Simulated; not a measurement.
## Geometry relaxation, with input and output: SrMn₂As₂ (part 2 of 2)

SrMn₂As₂ (5 atoms in the cell); DFT r2SCAN, scalar-relativistic, plane waves, PAW, spin-polarised; cutoff 500 eV, 8×8×4 k-mesh, Gaussian smearing of 0.05 eV, collinear spins. The structure derives from a Materials Project entry. It belongs to a series of runs on one base structure; here: volume × 1.040.

Geometry of the input (Å; fractional positions):
```
4.3488  0.0000  0.0000
-2.1744  3.7661  0.0000
0.0000  0.0000  7.3745
As 0.6667  0.3333  0.7283
As 0.3333  0.6667  0.2717
Mn 0.6667  0.3333  0.3832
Mn 0.3333  0.6667  0.6168
Sr 0.0000  0.0000  0.0000
```

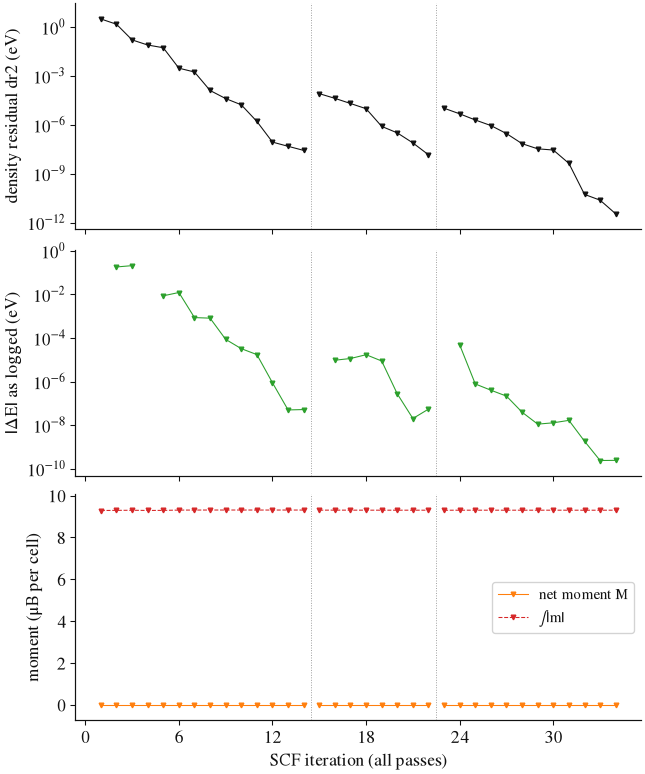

Figure 1. Convergence of the self-consistent field: density residual dr2, size of the energy change and magnetic moment against the SCF iteration. The dotted lines part the SCF passes of the relaxation: geometry steps, rejected trials and re-solves on a re-selected basis. The passes take 14, 8 and 12 iterations. The net moment stays at 0.0 μB per cell.

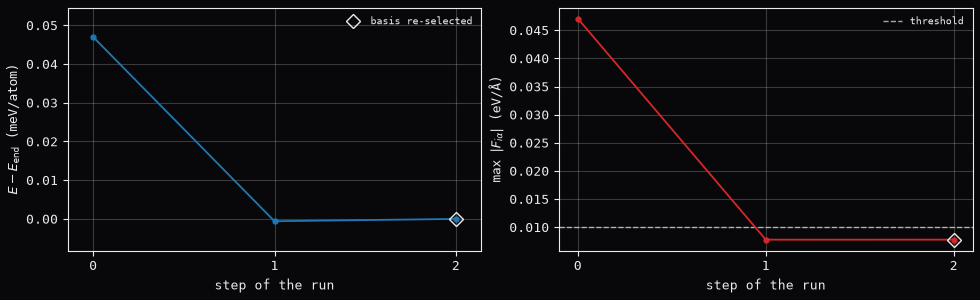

Figure 2. Progress of the relaxation, step by step (the first geometry is step 0 here and step 1 in the log). The largest moves relative to the cell, 0.007 Å, are those of As1 and As2. Mn and Sr stay in place. Distances before and after: As1–Mn3 2.545 → 2.539 Å, As1–Sr5 3.212 → 3.216 Å. The space group stays P-3m1 (No. 164). After 1 geometry step the energy has fallen by next to nothing (0.0 meV per atom). Largest force component: 0.047 eV/Å at the start, 0.0078 eV/Å at the end. Pressure: −2.06 GPa at the start and −2.02 GPa at the end. A last SCF at the same geometry on a re-selected plane-wave basis shifts the energy by +0.0 meV per atom. (Atoms are counted from 1 in the order of the input.)

```
basis re-selected at this cell: Δ(F+E_penalty+E_count) = +3.253e-6 eV, ΔP = -0.000 GPa vs the last step (what re-selecting the basis moved, of the pressure what is left beyond the Pulay correction that the steps carried, after the strain that the cell walked since its last selection, with what the two solves' SCF thresholds leave and, on support functions, any second-order correction that the steps lacked; it is no measure of the basis error at this ecutwfc). This SCF's stress stands 2.54e-2 GPa from its target on what of the cell is left free (relax.cell.stress_tol is 1.00e-1 GPa) and its largest allowed force component is 7.80e-3 eV/Å (relax.f_tol is 1.00e-2 eV/Å): within both
SCF converged after 12 iterations
Stability not checked: this state was not tested for a lower state beside it, because the mixer in use, unlike msr1, does not test its closes by its own steps (another_mixer; see scf.mixing.algorithm and scf.lower_state_search)
Magnetization: 0.0000 μB (35.0000 up, 35.0000 down)
Absolute magnetization: 9.3089 μB (∫|ρ↑−ρ↓|, with the PAW one-centre terms)
Spin contamination: 4.7291 ħ² per cell (⟨S²⟩ above its minimum at these occupations)
Per-site moments (μB) at R_I (Å): [(0.003922980797020649, 1.0474725839398695), (-0.003922978351043539, 1.0474725844468453), (4.1268860406263475, 1.0474725839398695), (-4.126886042693967, 1.0474725844468453), (4.4326588544154067e-10, 1.3268015153745898)]
Free energy (F): -21096.897500 eV
Harris-Foulkes:  -21096.897500 eV  (|F-HF|=0.00e0)
Internal energy: -21096.897500 eV  (E = F + TS)
E sigma→0 (E₀):  -21096.897500 eV
Fermi energy:    9.628706 eV
--- Per-component energies (eV) ---
  E_band       = -1281.379158
  E_kinetic    = 1049.737920
  E_local      = -10122.379608  (includes V_loc(G=0)·N_el)
  E_nonlocal   = -633.884857
  E_hartree    = 4649.346774
  E_xc         = -527.098900
  E_vxc        = -662.289548  (∫ρ·V_xc dr)
  E_paw        = -9044.844366  (= ΣΔE_a)
  E_vpaw       = -250.981923  (= ΣTr[D̂ρ^β])
  E_aug_tail   = -0.000022  (compensation charges beyond the density's cutoff)
  E_vtau       = 39.725252  (kinetic-family band-sum trace: ∫τ·v_τ [+ j·A + Jᵃ·Aᵃ] dr)
  E_ewald      = -6464.147502
  E_core_change = -3.626938  (= ΣΔE_core)
  E_smearing   = -0.000000  (= −TS)
  E_closure    = 0.000000  (closes the sum)
  Σ components = -21096.897500   (vs F -21096.897500, Δ=0.00e0)
--- Forces (eV/Å), atoms counted from 1 ---
  atom   1  As     0.00000000    -0.00000000     0.00780121
  atom   2  As    -0.00000000     0.00000000    -0.00780121
  atom   3  Mn     0.00000000    -0.00000000     0.00619007
  atom   4  Mn    -0.00000000     0.00000000    -0.00619006
  atom   5  Sr     0.00000000    -0.00000000     0.00000001
  max |Σ_I F_I| component: 3.12e-8 eV/Å
--- Stress (GPa, compression-positive) ---
       -2.007970      -0.000000      -0.000000
       -0.000000      -2.007970      -0.000000
       -0.000000      -0.000000      -2.046094
  P = ⅓ Tr σ = -2.0207 GPa (-20.207 kbar)
--- Band table (eV; the first three rows and the last of 70) ---
  k-point 0 ↑: bands = ["-76.0672", "-70.2202", "-43.5771", "-43.5771", "-43.4809", "-37.7609", "-37.6929", "-37.6929", "-27.4829", "-26.2034", "-26.2028", "-26.2028", "-26.1993", "-26.1993", "-26.1894", "-26.1877", "-26.1877", "-26.1866", "-26.1866", "-8.9394", "-8.8448", "-8.8448", "-2.4574", "-1.5060", "4.7024", "5.0541", "5.0541", "5.4299", "5.6385", "5.6385", "7.4263", "7.4263", "8.5690", "9.3751", "9.3751", "10.7680", "10.9090", "10.9090", "11.4874", "12.3007", "12.4659", "12.4659", "12.9811", "13.0222", "13.0222", "13.8982", "13.8982", "15.4807"]
  k-point 1 ↑: bands = ["-76.0672", "-70.2202", "-43.5771", "-43.5771", "-43.4809", "-37.7609", "-37.6929", "-37.6929", "-27.4829", "-26.2034", "-26.2028", "-26.2028", "-26.1993", "-26.1993", "-26.1893", "-26.1877", "-26.1877", "-26.1866", "-26.1866", "-8.9405", "-8.8448", "-8.8448", "-2.3573", "-1.6376", "4.7743", "5.0500", "5.0500", "5.5735", "5.6363", "5.6363", "7.4747", "7.4747", "8.0601", "9.2771", "9.2771", "10.8846", "10.9408", "10.9408", "11.8260", "12.2822", "12.2822", "12.5457", "13.0106", "13.1711", "13.1711", "14.1977", "14.1977", "15.5610"]
  k-point 2 ↑: bands = ["-76.0672", "-70.2202", "-43.5771", "-43.5771", "-43.4809", "-37.7608", "-37.6929", "-37.6929", "-27.4829", "-26.2034", "-26.2028", "-26.2028", "-26.1993", "-26.1993", "-26.1893", "-26.1877", "-26.1877", "-26.1866", "-26.1866", "-8.9416", "-8.8448", "-8.8448", "-2.1991", "-1.8265", "4.8325", "5.0459", "5.0459", "5.6343", "5.6343", "5.7877", "7.5271", "7.5271", "7.5786", "9.1769", "9.1769", "10.9930", "10.9930", "10.9994", "11.9537", "12.0917", "12.0917", "12.5188", "13.3133", "13.3133", "13.7899", "14.8006", "14.8006", "15.2312"]
  k-point 34 ↓: bands = ["-76.0672", "-70.2201", "-43.5776", "-43.5774", "-43.4809", "-37.7607", "-37.6938", "-37.6934", "-27.4744", "-26.2034", "-26.2027", "-26.2026", "-26.1995", "-26.1987", "-26.1891", "-26.1876", "-26.1875", "-26.1866", "-26.1863", "-8.9835", "-8.9356", "-8.8783", "-1.5281", "-1.3906", "4.7027", "4.8654", "5.2069", "5.5009", "5.7572", "5.8118", "6.2417", "6.5220", "7.0471", "7.4142", "7.7952", "10.5610", "10.6724", "10.9639", "11.4314", "11.7200", "12.7776", "13.1849", "14.1235", "14.4491", "15.0725", "15.3268", "15.8808", "15.9784"]
--- Relaxed structure (2 steps of the walk, 2 accepted, 1 SCFs on fresh bases) ---
  F+E_penalty+E_count = -21096.89749963 eV   max|allowed force component| = 7.801e-3 eV/Å   (the final SCF, on the basis selected at the relaxed cell)
  cell:  # Å, volume = 120.7799 Å³
    - [4.347918831426678, 2.8862083584836815e-11, 1.1295816069226029e-33]
    - [-2.1739594157383335, 3.765408161593822, 5.112802004912319e-34]
    - [1.915498533506924e-33, 2.1070483868576163e-33, 7.377361370714321]
  atoms:
    - { symbol: As, position: [0.6666666666666667, 0.33333333333333337, 0.7274021902176203] }
    - { symbol: As, position: [0.3333333333333333, 0.6666666666666667, 0.2725978095773051] }
    - { symbol: Mn, position: [0.6666666666666667, 0.33333333333333337, 0.3831968099175372] }
    - { symbol: Mn, position: [0.3333333333333333, 0.6666666666666667, 0.6168031900439833] }
    - { symbol: Sr, position: [4.0910357418278547e-35, 8.182071483561641e-35, 4.3553965059781385e-11] }
--- Löwdin populations: 5 sites ---
  site symbol       q [e]    m [muB]
     0     As     16.4562    -0.0317
     1     As     16.4562     0.0317
     2     Mn     14.0471     4.4557
     3     Mn     14.0471    -4.4557
     4     Sr      8.4206     0.0000
  spilling = 0.008183 (of n_electrons = 70.000000)
```

## File populations.tsv
```
# site	symbol	l	j	q_up	q_dn
# orbitals = lowdin
# n_electrons = 70.000000
# spilling = 0.008183
0	As	0_4S	-	0.873214	0.885277
0	As	1_4P	-	2.339725	2.359215
0	As	2_3D	-	4.999339	4.999463
1	As	0_4S	-	0.885277	0.873214
1	As	1_4P	-	2.359215	2.339725
1	As	2_3D	-	4.999463	4.999339
2	Mn	0_3S	-	0.999447	0.999608
2	Mn	0_4S	-	0.340839	0.251178
2	Mn	1_3P	-	2.999026	2.998411
2	Mn	2_3D	-	4.912068	0.546489
3	Mn	0_3S	-	0.999608	0.999447
3	Mn	0_4S	-	0.251178	0.340839
3	Mn	1_3P	-	2.998411	2.999026
3	Mn	2_3D	-	0.546489	4.912068
4	Sr	0_4S	-	0.990275	0.990275
4	Sr	0_5S	-	0.225204	0.225204
4	Sr	1_4P	-	2.994832	2.994832
```

## Trajectory as extended XYZ (Å, eV, eV/Å), 3 frames, from step=1 to step=3
```
5
Lattice="4.3488 0.0000 0.0000 -2.1744 3.7661 0.0000 0.0000 0.0000 7.3745" Properties=species:S:1:pos:R:3:forces:R:3 step=1 energy=-21096.89726 pressure_GPa=-2.06
As    2.1744    1.2554    5.3709    0.0000   0.0000  -0.0471
As    0.0000    2.5108    2.0036    0.0000   0.0000   0.0471
Mn    2.1744    1.2554    2.8261    0.0000   0.0000   0.0139
Mn    0.0000    2.5108    4.5483    0.0000   0.0000  -0.0139
Sr    0.0000    0.0000    0.0000    0.0000   0.0000   0.0000
5
Lattice="4.3479 0.0000 0.0000 -2.1740 3.7654 0.0000 0.0000 0.0000 7.3774" Properties=species:S:1:pos:R:3:forces:R:3 step=2 energy=-21096.89750 pressure_GPa=-2.02
As    2.1740    1.2551    5.3663    0.0000   0.0000   0.0078
As    0.0000    2.5103    2.0111    0.0000   0.0000  -0.0078
Mn    2.1740    1.2551    2.8270    0.0000   0.0000   0.0062
Mn    0.0000    2.5103    4.5504    0.0000   0.0000  -0.0062
Sr    0.0000    0.0000    0.0000    0.0000   0.0000   0.0000
5
Lattice="4.3479 0.0000 0.0000 -2.1740 3.7654 0.0000 0.0000 0.0000 7.3774" Properties=species:S:1:pos:R:3:forces:R:3 step=3 energy=-21096.89750 pressure_GPa=-2.02
As    2.1740    1.2551    5.3663    0.0000   0.0000   0.0078
As    0.0000    2.5103    2.0111    0.0000   0.0000  -0.0078
Mn    2.1740    1.2551    2.8270    0.0000   0.0000   0.0062
Mn    0.0000    2.5103    4.5504    0.0000   0.0000  -0.0062
Sr    0.0000    0.0000    0.0000    0.0000   0.0000   0.0000
```

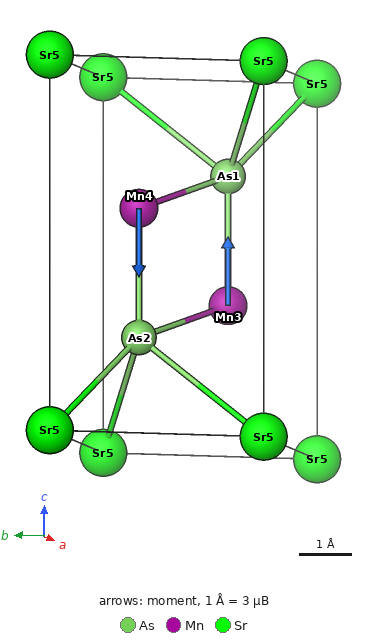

Figure 3. Magnetic moments of the sites as blue arrows (ball-and-stick view of the cell of the calculation, seen at an oblique angle; atoms are numbered from 1 in the order of the input); small moments hardly show. The run is collinear, so the axis drawn is arbitrary. Site moments: Mn4 (−4.13 μB); Mn3 (4.13 μB). They are counted near the atoms and needn't add up to the moment of the cell.

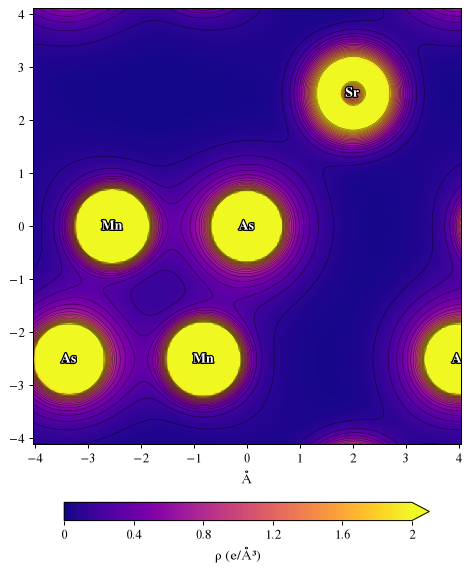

Figure 4. Valence electron density on the (110) plane of the conventional cell of the magnetic structure. Mn–As (2.54 Å): ρ is about 0.39 e/Å³ halfway. Sr–As (3.22 Å): ρ is about 0.13 e/Å³ halfway. Mn–As (2.64 Å): the density is about 0.34 e/Å³ at the midpoint. Away from the nuclei the density in this plane falls to 0.02 e/Å³ at its lowest. In a PAW calculation such maps are meaningful between the atoms, not at the nuclei.

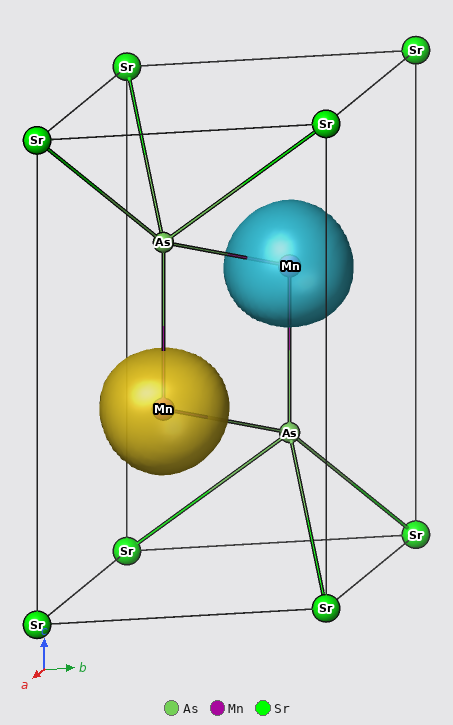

Figure 5. Isosurfaces of the magnetisation density (up minus down) at +0.2 (yellow) and −0.2 e/Å³ (cyan), seen slightly off an axis. Sticks mark near contacts. The outline is the cell set on symmetry axes of the magnetic structure. The cell of the calculation (5 atoms) carries 0.0 μB net.

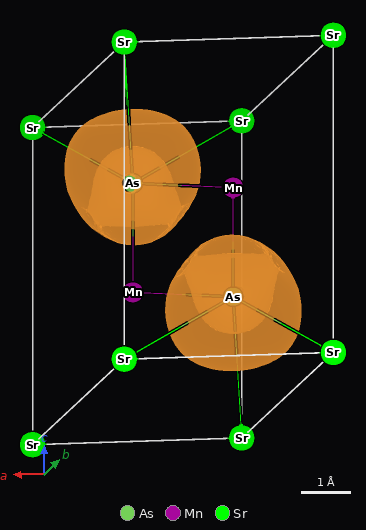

Figure 6. Isosurface of the ELF at 0.65 (orange), seen at an oblique angle. Only the valence region is drawn (cores and ρ < 0.01 e/Å³ removed). Sticks mark near contacts. The outline is the cell set on symmetry axes of the magnetic structure. Along the contacts the grid gives the following. Mn–As (2.54 Å): the ELF is about 0.50 at the midpoint. Sr–As (3.22 Å): the ELF peaks at about 0.75 in the valence shell of As, 1.2 Å from its nucleus, and drops to about 0.10 between the two atoms, which marks a largely ionic contact.

Run time: the r2SCAN fixed-volume relaxation behind this (5 atoms in its input) took 1.9 min of wall time on 4 threads of Arm Neoverse V1, with a peak memory of 0.95 GiB. The command was `dft run input.yaml --threads 4 --pin off --max-ram 7168MiB --backend cpu --events-out ev --progress --plain --runs-dir out`. The host was shared with other jobs. The program was a development build.
